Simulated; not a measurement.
The calculation's input:

```
crystal:
  lattice:
    - [3.8127853784, 0.0, 0.0]
    - [0.0, 1.8165394147, 2.0762868739]
    - [0.0, -1.8165394147, 2.0762868739]
  atoms:
    - { symbol: Ti, position: [0.0, 0.0503224037, 0.0503224037] }
    - { symbol: Si, position: [0.5, 0.5511775963, 0.5511775963] }
basis:
  ecutwfc: 500
kpoints:
  mp_grid: { grid: [10, 12, 12] }
hamiltonian:
  xc: r2scan
scf:
  occupations: { method: gaussian, width: 0.15 }
output:
  forces: true
  stress: true
  eigenvalues: true
  write_density: true
  write_potential: true
  elf: true
  volumetric_format: npy
```

Command:

```sh
dft run input.yaml --threads 2 --pin off --max-ram 5120MiB --backend cpu --events-out ev --progress --plain --runs-dir out
```

Below, planes, directions and counts refer to the conventional cell (a = 3.63 Å, b = 4.15 Å, c = 3.81 Å, α = 90.00°, β = 90.00°, γ = 90.00°).

Space group Cmmm (the run itself found Amm2); a cell that goes back to a database of computed crystals (as listed there, or changed since), not necessarily the ambient phase; computed without spin polarisation.

Theory: DFT r2SCAN, scalar-relativistic, plane waves, PAW.

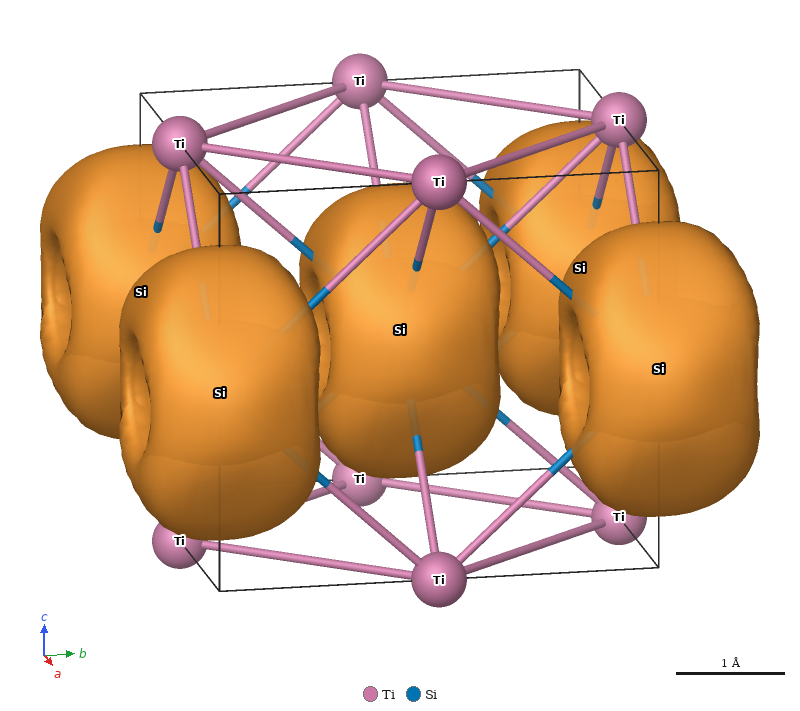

TiSi. Isosurface of the electron localisation function at 0.65 (orange), seen slightly off an axis. Only the valence region is drawn (cores and ρ < 0.01 e/Å³ removed). Sticks mark near contacts.

> Where are the electrons localised?

The ELF exceeds this value in two regions wrapped around Si (the valence shell of each), counted in one cell of 4 atoms. Regions shared between cells count once.

Values along some short contacts:
Ti–Si (2.63 Å): the ELF peaks at about 0.75 in the valence shell of Si, 0.9 Å from its nucleus, and is about 0.40 at the midpoint. Ti–Ti (2.76 Å): the ELF is about 0.35 at the midpoint.
